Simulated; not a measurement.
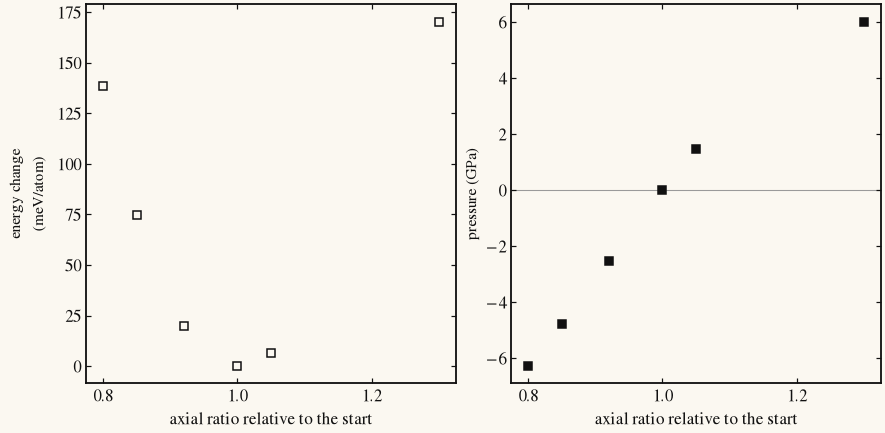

The plot gives the computed energy change and pressure against relative axial ratio for PtSe₂, space group P-3m1 (No. 164).

Structure:
```yaml
crystal:
  lattice:
    - [3.76072, 0.00000, 0.00000]
    - [-1.88036, 3.25688, 0.00000]
    - [0.00000, 0.00000, 4.86331]
  atoms:
    - { symbol: Pt, position: [0.00000, 0.00000, 0.00000] }
    - { symbol: Se, position: [0.33333, 0.66667, 0.26068] }
    - { symbol: Se, position: [0.66667, 0.33333, 0.73932] }
```

Computed with an electronic-structure code: deformation of a crystal at fixed volume, lengths along the axis scaled against those across it, fractional coordinates fixed, by plane-wave density functional theory with PAW datasets, free energies less that of the undisturbed cell, pressure positive in compression; scalar-relativistic. Level: PBEsol, no spin polarisation.

wave cutoff 420 eV; k mesh 18×18×12; occupations Gaussian; smearing width 0.15 eV; k shift (0, 0, 0) (mesh steps); start relaxed; path axial; axis direction (0, 0, 1) (Cartesian unit vector).

The points at relative axial ratio 0.96, 1.10 and 1.20 are left out of the plot. What values does the calculation give there?

```
axial ratio relative to the start  energy change (meV/atom)  pressure (GPa)
                             0.96                         5            -1.3
                             1.10                        25             2.8
                             1.20                        87             4.8
```

Limits of the calculation: the atomic fractions, and in a volume scan the shape, are frozen while scaling, which makes layered, chain and framework solids too stiff.

Cost: 9 of the runs behind this (PBEsol single point; inputs of 3 atoms) took 27 to 47 s of wall time each (median 32 s), on one thread of Arm Neoverse V2. Launch command: `dft run input.yaml --threads 1 --pin off --max-ram 2560MiB --backend cpu --events-out ev --progress --plain --runs-dir out`. The hosts were shared, so the times are rough. The program was a development build.
